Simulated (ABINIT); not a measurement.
# Bethe–Salpeter calculation of Se (part 2 of 2)

Se (3 atoms in the cell); Kohn-Sham DFT of a periodic cell, PBE, PseudoDojo NC SR PBE v0.4.1 standard, BSE, no spin polarisation (ABINIT 10.8.3); cutoff 1088.46 eV, 4×4×4 k-mesh, fixed occupations. The structure derives from an entry of the Crystallography Open Database.

Geometry of the input (Å; fractional positions):
```
4.3662  0.0000  0.0000
-2.1831  3.7812  0.0000
0.0000  0.0000  4.9536
Se 0.7746  0.7746  0.0000
Se -0.0000  0.2254  0.6667
Se 0.2254  0.0000  0.3333
```

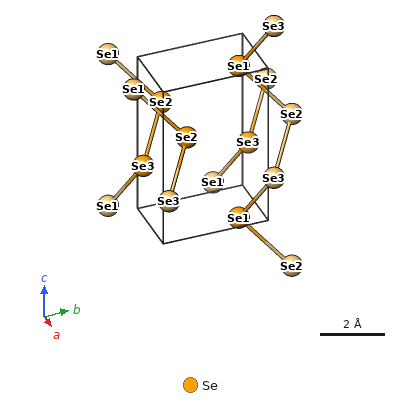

Fig. 1: The input geometry (ball-and-stick view of the cell of the calculation, seen slightly off an axis; neighbours outside the cell are drawn fainter; atoms are numbered from 1 in the order of the input). An atom can appear more than once, as a periodic image.

Output, continued
```
 cartesian forces (hartree/bohr) at end:
    1     -0.00412805608283    -0.00715000287183     0.00000000000000
    2     -0.00412805608283     0.00715000287183    -0.00000000000000
    3      0.00825611216566     0.00000000000000     0.00000000000000
 frms,max,avg= 4.7666686E-03 8.2561122E-03   0.000E+00  0.000E+00  0.000E+00 h/b

 cartesian forces (eV/Angstrom) at end:
    1     -0.21227317858134    -0.36766793038041     0.00000000000000
    2     -0.21227317858134     0.36766793038041    -0.00000000000000
    3      0.42454635716267     0.00000000000000     0.00000000000000
 frms,max,avg= 2.4511195E-01 4.2454636E-01   0.000E+00  0.000E+00  0.000E+00 e/A
 length scales=  8.250922205300  8.250922205300  9.360947330900 bohr
              =  4.366199997016  4.366199997016  4.953599996615 angstroms
 Fermi (or HOMO) energy (hartree) =   0.11134   Average Vxc (hartree)=  -0.34861
 Eigenvalues (hartree) for nkpt=  13  k points:
 kpt#   1, nband= 24, wtk=  0.01563, kpt=  0.0000  0.0000  0.0000 (reduced coord)
  -1.66614   -1.66614   -1.66484   -1.66462   -1.66462   -1.66275   -1.65623   -1.65603
  -1.65603   -1.65379   -1.65379   -1.65366   -1.65225   -1.65125   -1.65125   -0.47157
  -0.32031   -0.32031   -0.03009   -0.03009   -0.02724    0.03597    0.03597    0.09595
 prteigrs : prtvol=0 or 1, do not print more k-points.

--- !EnergyTerms
iteration_state     : {dtset: 1, }
comment             : Components of total free energy in Hartree
kinetic             :  2.35249898753556E+02
hartree             :  1.14744919188364E+02
xc                  : -7.25778137874059E+01
Ewald energy        : -1.83069491904907E+02
psp_core            :  7.70582829371782E+00
local_psp           : -3.06373306323485E+02
non_local_psp       : -1.59385938455621E+02
total_energy        : -3.63705904235781E+02
total_energy_eV     : -9.89694184010361E+03
band_energy         : -5.19452652371640E+01
...

 Cartesian components of stress tensor (hartree/bohr^3)
  sigma(1 1)= -6.58351595E-05  sigma(3 2)=  0.00000000E+00
  sigma(2 2)= -6.58351600E-05  sigma(3 1)=  0.00000000E+00
  sigma(3 3)= -1.33013407E-04  sigma(2 1)=  0.00000000E+00

-Cartesian components of stress tensor (GPa)         [Pressure=  2.5958E+00 GPa]
- sigma(1 1)= -1.93693727E+00  sigma(3 2)=  0.00000000E+00
- sigma(2 2)= -1.93693728E+00  sigma(3 1)=  0.00000000E+00
- sigma(3 3)= -3.91338955E+00  sigma(2 1)=  0.00000000E+00

================================================================================
== DATASET  2 ==================================================================

--- !DatasetInfo
iteration_state: {dtset: 2, }
dimensions: {natom: 3, nkpt: 64, mband: 32, nsppol: 1, nspinor: 1, nspden: 1, mpw: 6687, }
cutoff_energies: {ecut:  40.0, pawecutdg:  -1.0, }
electrons: {nelect:   4.80000000E+01, charge:   0.00000000E+00, occopt:   1.00000000E+00, tsmear:   1.00000000E-02, }
meta: {optdriver: 0, ionmov: 0, optcell: 0, iscf: -2, paral_kgb: 0, }
...

 mkfilename : getden/=0, take file _DEN from output of DATASET   1.

 Exchange-correlation functional for the present dataset will be:
  GGA: Perdew-Burke-Ernzerhof functional - ixc=11
  J.P.Perdew, K.Burke, M.Ernzerhof, PRL 77, 3865 (1996)

 Real(R)+Recip(G) space primitive vectors, cartesian coordinates (Bohr,Bohr^-1):
 R(1)=  8.2509222  0.0000000  0.0000000  G(1)=  0.1211986  0.0699740  0.0000000
 R(2)= -4.1254611  7.1455082  0.0000000  G(2)=  0.0000000  0.1399481  0.0000000
 R(3)=  0.0000000  0.0000000  9.3609473  G(3)=  0.0000000  0.0000000  0.1068268
 Unit cell volume ucvol=  5.5189368E+02 bohr^3
 Angles (23,13,12)=  9.00000000E+01  9.00000000E+01  1.20000000E+02 degrees

 getcut: wavevector=  0.0000  0.0000  0.0000  ngfft=  48  48  54
         ecut(hartree)=     40.000   => boxcut(ratio)=   2.02618
--------------------------------------------------------------------------------

================================================================================
 Non-SCF case, kpt    1 (  0.02750  0.05250  0.07750), residuals and eigenvalues=
  4.41E-13  7.59E-13  6.14E-13  4.65E-13  4.39E-13  7.93E-13  4.33E-13  3.64E-13
  2.14E-13  8.06E-13  2.75E-13  3.32E-13  7.07E-13  4.00E-13  5.38E-13  3.76E-13
  5.57E-13  4.07E-13  1.71E-13  8.93E-13  6.11E-13  8.71E-13  4.63E-13  6.59E-13
  3.71E-13  3.08E-13  4.88E-13  5.47E-13  1.15E-12  1.59E-12  4.82E-08  3.10E-07
 -1.6663E+00 -1.6659E+00 -1.6648E+00 -1.6647E+00 -1.6645E+00 -1.6628E+00
 -1.6562E+00 -1.6561E+00 -1.6560E+00 -1.6538E+00 -1.6538E+00 -1.6537E+00
 -1.6522E+00 -1.6513E+00 -1.6512E+00 -4.6980E-01 -3.3933E-01 -3.0215E-01
 -4.0025E-02 -3.4483E-02 -2.0320E-02  3.6127E-02  4.2639E-02  9.2963E-02
  1.7580E-01  1.7799E-01  1.8992E-01  3.4146E-01  3.4907E-01  3.6393E-01
  4.0693E-01  4.1729E-01
 prteigrs : prtvol=0 or 1, do not print more k-points.

--- !ResultsGS
iteration_state: {dtset: 2, }
comment   : Summary of ground state results
lattice_vectors:
- [  8.2509222,   0.0000000,   0.0000000, ]
- [ -4.1254611,   7.1455082,   0.0000000, ]
- [  0.0000000,   0.0000000,   9.3609473, ]
lattice_lengths: [   8.25092,    8.25092,    9.36095, ]
lattice_angles: [ 90.000,  90.000, 120.000, ] # degrees, (23, 13, 12)
lattice_volume:   5.5189368E+02
convergence: {deltae:  0.000E+00, res2:  0.000E+00, residm:  9.980E-13, diffor:  0.000E+00, }
etotal    :  -3.63705904E+02
entropy   :   0.00000000E+00
fermie    :   1.11342073E-01
cartesian_stress_tensor: null
pressure_GPa: null
xred      :
- [  7.7460E-01,   7.7460E-01,   0.0000E+00, Se]
- [  1.2357E-18,   2.2540E-01,   6.6667E-01, Se]
- [  2.2540E-01,   0.0000E+00,   3.3333E-01, Se]
cartesian_forces: null
force_length_stats: {min: null, max: null, mean: null, }
...

 Integrated electronic density in atomic spheres:
 ------------------------------------------------
 Atom  Sphere_radius  Integrated_density
    1        2.00000         13.17896296
    2        2.00000         13.17896296
    3        2.00000         13.17896296
================================================================================

 ----iterations are completed or convergence reached----

 Mean square residual over all n,k,spin=   47.494E-14; max=  99.804E-14
 reduced coordinates (array xred) for    3 atoms
       0.774600000000      0.774600000000      0.000000000000
       0.000000000000      0.225400000000      0.666666666667
       0.225400000000      0.000000000000      0.333333333333

 cartesian coordinates (angstrom) at end:
    1      1.69102925884437     2.92894859345663     0.00000000000000
    2     -0.49207073966373     0.85229152203089     3.30239999774331
    3      0.98414147932745     0.00000000000000     1.65119999887165
 length scales=  8.250922205300  8.250922205300  9.360947330900 bohr
              =  4.366199997016  4.366199997016  4.953599996615 angstroms
 Eigenvalues (hartree) for nkpt=  64  k points:
 kpt#   1, nband= 32, wtk=  0.01563, kpt=  0.0275  0.0525  0.0775 (reduced coord)
  -1.66633   -1.66595   -1.66485   -1.66469   -1.66453   -1.66277   -1.65623   -1.65606
  -1.65601   -1.65381   -1.65377   -1.65366   -1.65224   -1.65133   -1.65119   -0.46980
  -0.33933   -0.30215   -0.04002   -0.03448   -0.02032    0.03613    0.04264    0.09296
   0.17580    0.17799    0.18992    0.34146    0.34907    0.36393    0.40693    0.41729
 prteigrs : prtvol=0 or 1, do not print more k-points.

================================================================================
== DATASET  3 ==================================================================

--- !DatasetInfo
iteration_state: {dtset: 3, }
dimensions: {natom: 3, nkpt: 64, mband: 26, nsppol: 1, nspinor: 1, nspden: 1, mpw: 3309, }
cutoff_energies: {ecut:  25.0, pawecutdg:  -1.0, }
electrons: {nelect:   4.80000000E+01, charge:   0.00000000E+00, occopt:   1.00000000E+00, tsmear:   1.00000000E-02, }
meta: {optdriver: 99, bs_calctype: 1, bs_algorithm: 1, }
...

 mkfilename : getwfk/=0, take file _WFK from output of DATASET   2.

 mkfilename : getden/=0, take file _DEN from output of DATASET   1.

 Exchange-correlation functional for the present dataset will be:
  GGA: Perdew-Burke-Ernzerhof functional - ixc=11
  J.P.Perdew, K.Burke, M.Ernzerhof, PRL 77, 3865 (1996)

 Exciton: Calculation of dielectric properties by solving the Bethe-Salpeter equation
 in frequency domain and reciprocal space on a transitions basis set.
 Based on a program developed by L. Reining, V. Olevano, F. Sottile,
 S. Albrecht, and G. Onida. Incorporated in ABINIT by M. Giantomassi.

 Real(R)+Recip(G) space primitive vectors, cartesian coordinates (Bohr,Bohr^-1):
 R(1)=  8.2509222  0.0000000  0.0000000  G(1)=  0.1211986  0.0699740  0.0000000
 R(2)= -4.1254611  7.1455082  0.0000000  G(2)=  0.0000000  0.1399481  0.0000000
 R(3)=  0.0000000  0.0000000  9.3609473  G(3)=  0.0000000  0.0000000  0.1068268
 Unit cell volume ucvol=  5.5189368E+02 bohr^3
 Angles (23,13,12)=  9.00000000E+01  9.00000000E+01  1.20000000E+02 degrees

--- Pseudopotential description ------------------------------------------------
- pspini: atom type   1  psp file is ./Se.upf
  34.00000  16.00000  171031                  znucl, zion, pspdat
12 -101130 2 -1 1214                          pspcod,pspxc,lmax,lloc,mmax
     nproj     2     2     2

--------------------------------------------------------------------------------

 ==== K-mesh for the wavefunctions ====
 Number of points in the irreducible wedge :    64
 Reduced coordinates and weights :

     1)     2.75000000E-02  5.25000000E-02  7.75000000E-02       0.01563
     2)     2.77500000E-01  5.25000000E-02  7.75000000E-02       0.01563
     3)    -4.72500000E-01  5.25000000E-02  7.75000000E-02       0.01563
     4)    -2.22500000E-01  5.25000000E-02  7.75000000E-02       0.01563
   [... 60 further points ...]

 Together with  6 symmetry operations and time-reversal symmetry
 yields    64 points in the full Brillouin Zone.

 ==== Q-mesh for the screening function ====
 Number of points in the irreducible wedge :    13
 Reduced coordinates and weights :

     1)     0.00000000E+00  0.00000000E+00  0.00000000E+00       0.01563
     2)     2.50000000E-01  0.00000000E+00  0.00000000E+00       0.09375
     3)     5.00000000E-01  0.00000000E+00  0.00000000E+00       0.04688
     4)     2.50000000E-01  2.50000000E-01  0.00000000E+00       0.09375
   [... 9 further points ...]

 Together with  6 symmetry operations and time-reversal symmetry
 yields    64 points in the full Brillouin Zone.

 vcoul_init : cutoff-mode = AUXILIARY_FUNCTION
 q-points for optical limit:   1
     1)      0.000010    0.000020    0.000030
 setmesh: FFT mesh size selected  =    24x   24x   30
          total number of points  =        17280

 ==== Fundamental parameters for the solution of the Bethe-Salpeter equation: ====
 Algorithm: Direct diagonalization.
 Dimension of the v, W matrices,  npweps  = 145
 Cutoff for the wavefunctions,    npwwfn  = 3297
 Number of k-points in the IBZ,   nkibz   = 64
 Highest empty band included,     nband   = 26
 === Spin UP ===
 Number of resonant transitions          384
 Lowest occupied state                   22
 Highest occupied state                  24
 Lowest unoccupied state                 25
 Highest unoccupied state                26
 Minimum frequency [eV]           Emin    =   0.00
 Maximum frequency [eV]           Emax    =  11.00
 Frequency step [eV]              dE      =   0.05
 Lorentzian broadening [eV]       eta     =   0.15
 RPA L0 with KS energies and KS wavefunctions
 Scissors operator energy [eV] =          0.80
 Local fields effects (v term) included
 Excitonic effects (W term) included
 Full W_GG' included
 W is approximated with the model dielectric function
 Resonant-only calculation (Hermitian case)

 Calculating epsilon_Macro(q-->0,w), along the following directions:
 q = (  1.137243  0.000000  0.000000) [r.l.u.]
 q = (  0.000000  1.137243  0.000000) [r.l.u.]
 q = (  0.000000  0.000000  1.489841) [r.l.u.]
 q = (  1.313175 -0.656588  0.000000) [r.l.u.]
 q = (  0.000000  1.137243  0.000000) [r.l.u.]
 q = (  0.000000  0.000000  1.489841) [r.l.u.]
 Number of electrons calculated from density =   47.9468; Expected =   48.0000
 average of density, n =  0.086877
 r_s =    1.4007
 omega_plasma =   28.4320 [eV]

 Direct diagonalization of the resonant excitonic Hamiltonian, Matrix size= 384
 Excitonic eigenvalues in eV up to n=   32
   2.08835   2.14966   2.19776   2.22939   2.34232   2.35340   2.41541   2.49217
   2.54186   2.55191   2.58461   2.60410   2.61613   2.63312   2.73069   2.77597
   2.79291   2.79805   2.82071   2.83031   2.84448   2.86377   2.86950   2.87401
   2.88009   2.89584   2.92275   2.92487   2.92779   2.93931   2.98800   3.00063

 First excitonic eigenvalue=    2.09 [eV]
 Last  excitonic eigenvalue=    6.54 [eV]

 GW  direct gap       2.29  0.00 [eV]
 EXC direct gap       2.09  0.00 [eV]
 EXC binding energy   0.20  0.00 [eV]

 Excitonic eigenvalues up to the GW energy gap [eV]
  1 (  2.09  0.00)
  2 (  2.15  0.00)
  3 (  2.20  0.00)
  4 (  2.23  0.00)

 Macroscopic dielectric function:
 omega [eV] <KS_RPA_nlf>  <GW_RPA_nlf>  <BSE>
   0.0000   8.4350   0.0000   6.6887   0.0000   7.1442   0.0000
   0.0500   8.4381   0.0190   6.6899   0.0076   7.1458   0.0097
   0.1000   8.4474   0.0381   6.6937   0.0151   7.1506   0.0195
   0.1500   8.4630   0.0575   6.6999   0.0228   7.1586   0.0293
   0.2000   8.4849   0.0773   6.7087   0.0305   7.1699   0.0392
   0.2500   8.5134   0.0976   6.7200   0.0383   7.1845   0.0493
   0.3000   8.5486   0.1187   6.7340   0.0462   7.2024   0.0596
   0.3500   8.5908   0.1408   6.7506   0.0543   7.2237   0.0701
   0.4000   8.6402   0.1639   6.7698   0.0626   7.2486   0.0810
   0.4500   8.6974   0.1885   6.7919   0.0710   7.2771   0.0921

 Writing KS-RPA macroscopic dielectric function without local fields to file: runo_DS3_RPA_NLF_MDF
 Writing GW-RPA macroscopic dielectric function without local fields to file: runo_DS3_GW_NLF_MDF
 Writing EXC Macroscopic dielectric function to file: runo_DS3_EXC_MDF

== END DATASET(S) ==============================================================
================================================================================

 -outvars: echo values of variables after computation  --------
            acell      8.2509222053E+00  8.2509222053E+00  9.3609473309E+00 Bohr
           etotal1    -3.6370590424E+02
           etotal3     0.0000000000E+00
            fcart1    -4.1280560828E-03 -7.1500028718E-03  6.1364620549E-28
                      -4.1280560828E-03  7.1500028718E-03 -1.2272924110E-27
                       8.2561121657E-03  8.5758486911E-19  6.1364620549E-28
            fcart3     0.0000000000E+00  0.0000000000E+00  0.0000000000E+00
                       0.0000000000E+00  0.0000000000E+00  0.0000000000E+00
                       0.0000000000E+00  0.0000000000E+00  0.0000000000E+00
            rprim      1.0000000000E+00  0.0000000000E+00  0.0000000000E+00
                      -5.0000000000E-01  8.6602540380E-01  0.0000000000E+00
                       0.0000000000E+00  0.0000000000E+00  1.0000000000E+00
           strten1    -6.5835159530E-05 -6.5835160030E-05 -1.3301340713E-04
                       0.0000000000E+00  0.0000000000E+00  0.0000000000E+00
           strten3     0.0000000000E+00  0.0000000000E+00  0.0000000000E+00
                       0.0000000000E+00  0.0000000000E+00  0.0000000000E+00
           xangst      1.6910292588E+00  2.9289485935E+00  0.0000000000E+00
                      -4.9207073966E-01  8.5229152203E-01  3.3023999977E+00
                       9.8414147933E-01  0.0000000000E+00  1.6511999989E+00
             xred      7.7460000000E-01  7.7460000000E-01  0.0000000000E+00
                       1.2357478804E-18  2.2540000000E-01  6.6666666667E-01
                       2.2540000000E-01  0.0000000000E+00  3.3333333333E-01
 Calculation completed.
```

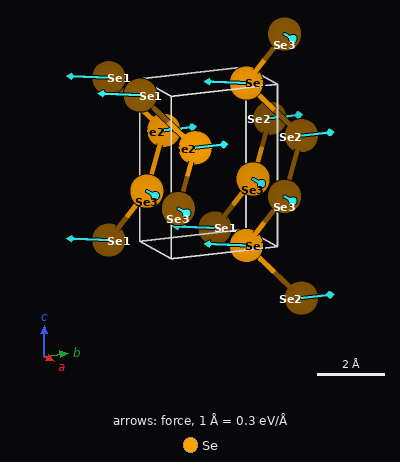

Fig. 2: Forces on the atoms as teal arrows (ball-and-stick view of the cell of the calculation, seen slightly off an axis; neighbours outside the cell are drawn fainter; atoms are numbered from 1 in the order of the input). The largest act on all 3 Se atoms (0.42 eV/Å). The geometry is not a stationary point of this energy.

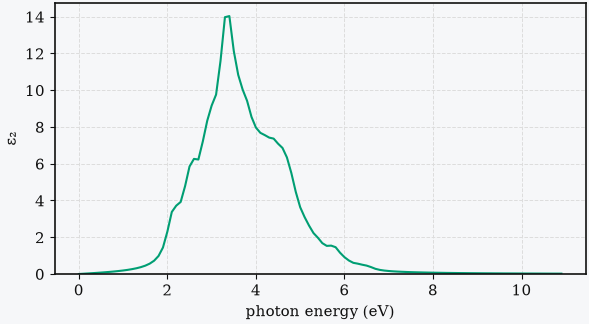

Fig. 3: Imaginary part of the dielectric function (first component that the program prints). The highest peak, 14.0, lies at 3.40 eV.

Results in brief

```json
{"quantity": "outcome", "value": "converged"}
{"quantity": "space group (tolerance 0.01 Å)", "value": "P3₁21 (152)"}
{"quantity": "electrons treated", "value": "48"}
{"quantity": "free energy", "value": "−9896.9418 eV"}
{"quantity": "Fermi energy", "value": "3.030 eV"}
{"quantity": "pressure", "value": "2.60 GPa"}
{"quantity": "largest force (length of the vector)", "value": "0.425 eV/Å"}
{"quantity": "hardware", "value": "4 threads of Arm Neoverse V1, 24 GiB of memory available, shared host"}
```

Further notes kept with the run: Slow version without MPI-IO support. Processors send data to master; Wrong value for nkref: nkref= 64 nkbz= 768 nkbzmx =768; Hacking the rottb tables!. Points of doubt noted for this run: k mesh coarse for spectra.
